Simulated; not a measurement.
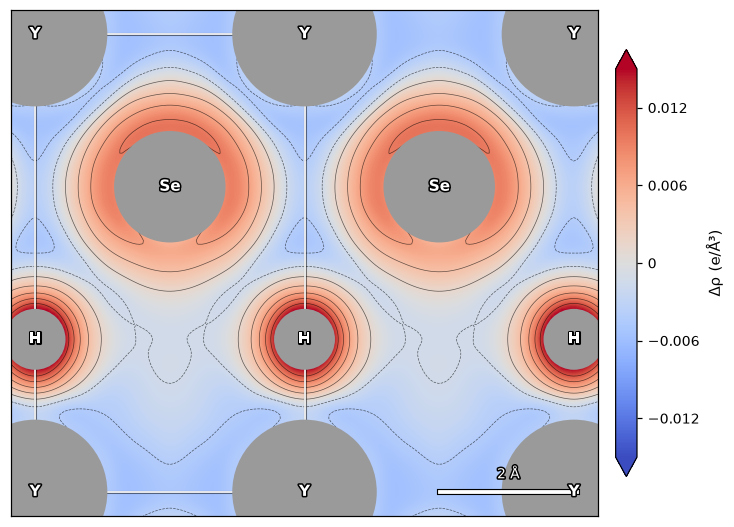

YHSe: difference of two self-consistent densities at the same geometry, ρ(r2SCAN) − ρ(PBE), on the (110) plane of the conventional cell. Grey discs cover the cores, where the PAW densities can't be compared. Cores are masked to 1.0 Å (Y), 0.4 Å (H) and 0.8 Å (Se).

Space group P-6m2. The cell comes from a database of computed structures, not from a measurement.

Both runs: unnamed code, scalar-relativistic, plane waves and PAW, same cutoff, k-points and PAW files (made with PBE).

Question: What differs between the two levels of theory?

Answer: Against PBE, and outside the masked cores, the largest gain lies at the edge of the masked core of H, and the largest loss, 0.006 e/Å³, lies 1.4 Å from an yttrium nucleus.
Bader charges are Y +1.82, H −0.61 and Se −1.21 e with PBE and Y +1.92, H −0.64 and Se −1.28 e with r2SCAN.
At this volume the pressure is 0 GPa with PBE and 0 GPa with r2SCAN.
The gap on the mesh is 1.55 eV with PBE and 2.06 eV with r2SCAN.

Run times: 40 s (r2SCAN) and 34 s (base cell), on 1 thread of Arm Neoverse N1, on a shared host.
